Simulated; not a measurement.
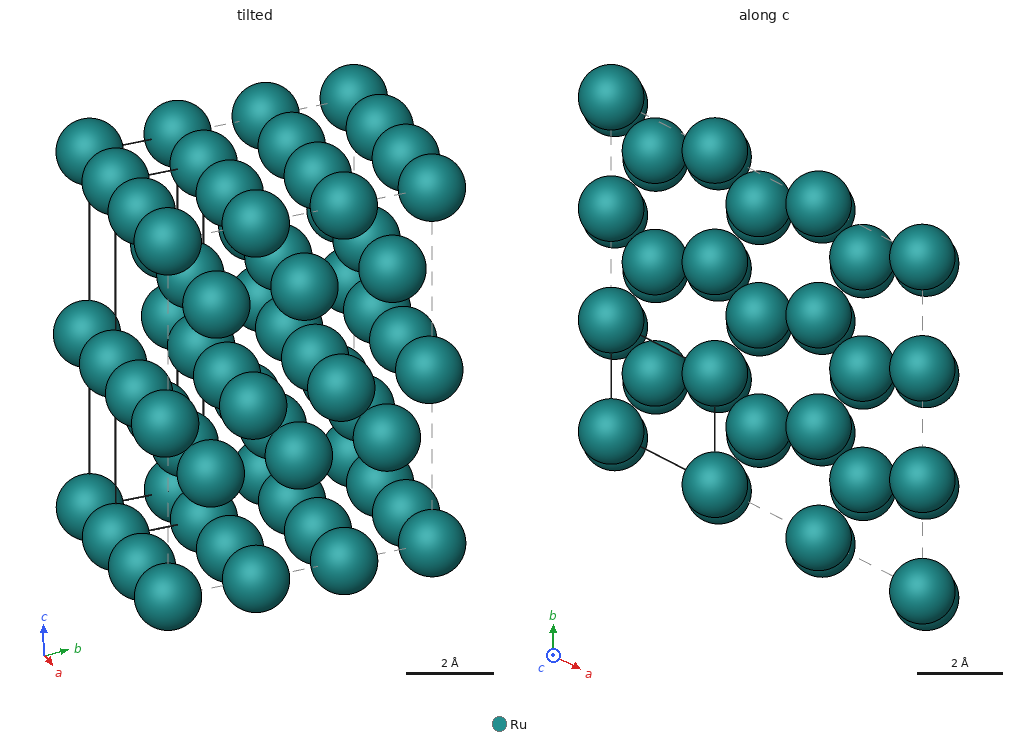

Spheres-only representation of a periodic structure, projected slightly off an axis and along the c axis. The drawing covers 3×3×1 cells, and the solid lines enclose one unit cell.

Ru, a = 2.76 Å, b = 2.64 Å, c = 8.47 Å, α = 90.31°, β = 90.19°, γ = 117.17°.

Calculation details: unnamed code, DFT PBEsol, scalar-relativistic, plane waves, PAW; E_cut = 420 eV, k-grid 12×12×4, Gaussian smearing of 0.15 eV, no spin polarisation.

### Predict the gap.

A metal: bands cross the Fermi level.

### What pressure does the calculation give for this cell?

The computed pressure is -3.0 GPa (stretched: it would shrink). The stress isn't hydrostatic: its largest component is 12.0 GPa in size.

Origin of the cell: a structure as deposited in the Crystallography Open Database. The cell was then strained or its atoms displaced on purpose. The program was used for an electronic-structure calculation on it.

At this level of theory the run's own cell isn't at rest (force components up to 3.0 eV/Å), so its distances can differ from those at equilibrium, the more so the softer the solid.

Timing: the PBEsol single point behind this (4 atoms in its input) took 29 s of wall time on 2 threads of Arm Neoverse V2, with a peak memory of 0.65 GiB. Launch command: `dft run input.yaml --threads 2 --pin off --max-ram 5120MiB --backend cpu --events-out ev --progress --plain --runs-dir out`. The host was shared, so the time is rough. The program was a development build.
